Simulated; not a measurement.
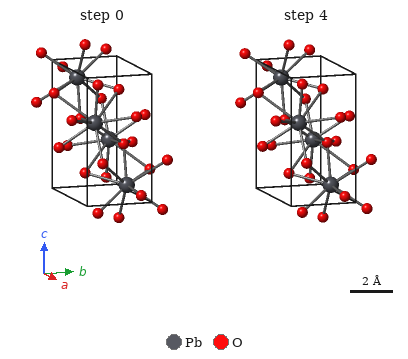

The structure of crystalline PbO2 (set up in Pnma) before (left) and after (right) a relaxation, at one scale.

A ball-and-stick model of the cell of the calculation, seen from a free direction.

All numbers below come from an electronic-structure code, DFT, PBE, plane-wave PAW, default files, scalar-relativistic, frozen cores. (plane-wave cutoff 420 eV; k-point mesh 6 × 10 × 5; occupations fermi dirac; smearing width 0.05 eV; no spin polarisation; potentials kind: paw, frozen_core: stored; atoms relaxed in a fixed cell; force threshold 0.02 eV/Å; at most 60 steps)

What changed between the two?

Answer. The largest moves, 0.083 Å, are those of O atoms. Largest moves by element: O 0.083 Å, Pb 0.008 Å. The cell doesn't change. Among the contacts that change: O–Pb 1.992 → 2.056 Å, O–Pb 2.212 → 2.150 Å, O–Pb 2.163 → 2.143 Å, O–Pb 2.113 → 2.101 Å. Among the angles between lasting bonds that change: Pb–O–Pb 107.1° → 109.7°, Pb–O–Pb 119.8° → 117.3°. The space group stays Pnma (No. 62). After 3 accepted moves (4 points after the start) the energy has fallen by 29.6 meV per atom. Largest force component: 1.8 eV/Å at the start, 0.019 eV/Å at the end. 1 step only repeated the SCF at the same geometry.

The run behind this (12 atoms in its input) took 1.8 min of wall time on one thread of Intel Xeon Platinum 8488C (Sapphire Rapids), with a peak memory of 0.72 GiB. Command: `dft run input.yaml --threads 1 --pin off --max-ram 3072MiB --backend cpu --events-out ev --progress --plain --runs-dir out`. The host was shared, so the time is rough. The program was a development build.
